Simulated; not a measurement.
# CuCl: what the fields show

The calculation's input:

```
crystal:
  lattice:
    - [3.65667691682, 0.0, 0.0]
    - [-1.82833845841, 3.1667751034, 0.0]
    - [0.0, 0.0, 6.09273185351]
  atoms:
    - { symbol: Cu, position: [0.333333333333, 0.666666666667, 0.008818864045] }
    - { symbol: Cu, position: [0.666666666667, 0.333333333333, 0.508818864045] }
    - { symbol: Cl, position: [0.333333333333, 0.666666666667, 0.376181135955] }
    - { symbol: Cl, position: [0.666666666667, 0.333333333333, 0.876181135955] }
kpoints:
  mp_grid: { grid: [8, 8, 4] }
scf:
  occupations: { method: fixed }
hamiltonian:
  xc: lda
  pseudopotentials: { kind: paw }
relax:
  f_tol: 0.002
  max_steps: 80
  cell: { p_target: 15 }
output:
  forces: true
  stress: true
  write_density: true
  write_potential: true
  elf: true
  volumetric_format: npy
```

Run with:

```sh
dft run input.yaml --threads 1 --pin off --max-ram 3072MiB --backend cpu --events-out ev --progress --plain --runs-dir out
```

Below, planes, directions and counts refer to the conventional cell (a = 3.32 Å, b = 3.32 Å, c = 6.30 Å, α = 90.00°, β = 90.00°, γ = 120.00°).

The fields are those of the run's last geometry, not of the input's.

Space group P6₃mc; computed pressure about 15 GPa in this cell; computed without spin polarisation.

Level of theory: DFT, LDA, PAW with the program's default frozen-core files, scalar-relativistic; relaxation of cell and atoms.

In a PAW calculation such maps are meaningful between the atoms, not at the nuclei.

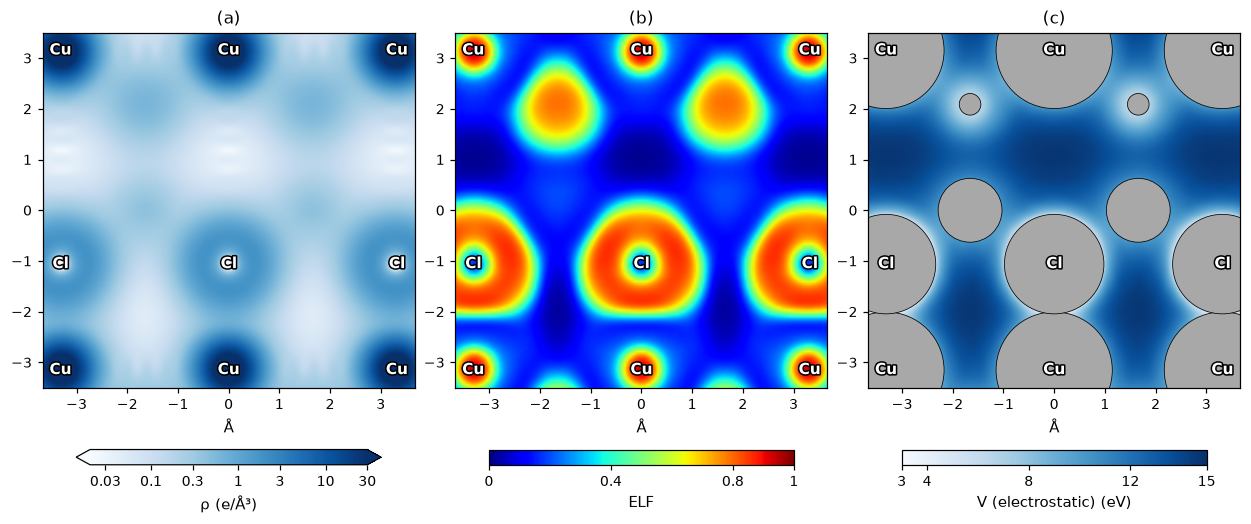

Figure 1. (a) valence pseudo-density; (b) ELF; (c) electrostatic potential (local pseudopotential plus Hartree) felt by an electron on the (100) plane of the conventional cell. Grey discs cover the atomic cores in the potential map.

**Read the bonding off the picture.**

Atoms in the plane: Cu and Cl.
Cu–Cl (2.09 Å): ρ is about 0.76 e/Å³ halfway; the ELF peaks at about 0.85 in the valence shell of Cl, 0.7 Å from its nucleus, and is about 0.40 at the midpoint.
Between the atoms the lowest density in this plane is 0.02 e/Å³.
The features right at Cu lie inside the PAW spheres, where the map follows smoothed inner orbitals and isn't to be read closely.
Outside the cores the potential energy rises away from the atoms and is highest about 2.1 Å from the nearest atoms; its zero is arbitrary.

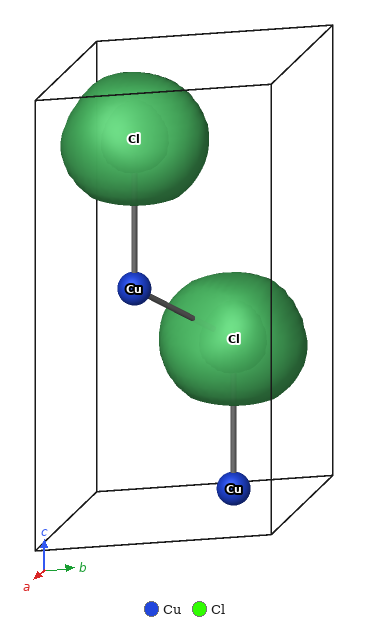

Figure 2. Isosurface of the ELF at 0.75 (green), seen slightly off an axis. Core shells and regions of very low density are left out. Sticks mark near contacts.

**Describe the localisation domains.**

At this value the surface marks out two regions wrapped around Cl (the valence shell of each), counted in one cell of 4 atoms. Regions shared between cells count once. Along the contacts the grid gives the following. Cu–Cl (2.19 Å): the ELF peaks at about 0.85 in the valence shell of Cl, 0.7 Å from its nucleus, and is about 0.35 at the midpoint.

**Does the calculation make it a metal, or give it a gap?**

It is gapped, with a Kohn–Sham gap of 1.2 eV on the k-point mesh (the band edges may lie off the mesh, which would make the gap smaller).

Timing: the LDA relaxation behind this (4 atoms in its input) took 43 s of wall time on one thread of Arm Neoverse V2, with a peak memory of 0.33 GiB. The host was shared with other jobs. The program was a development build.
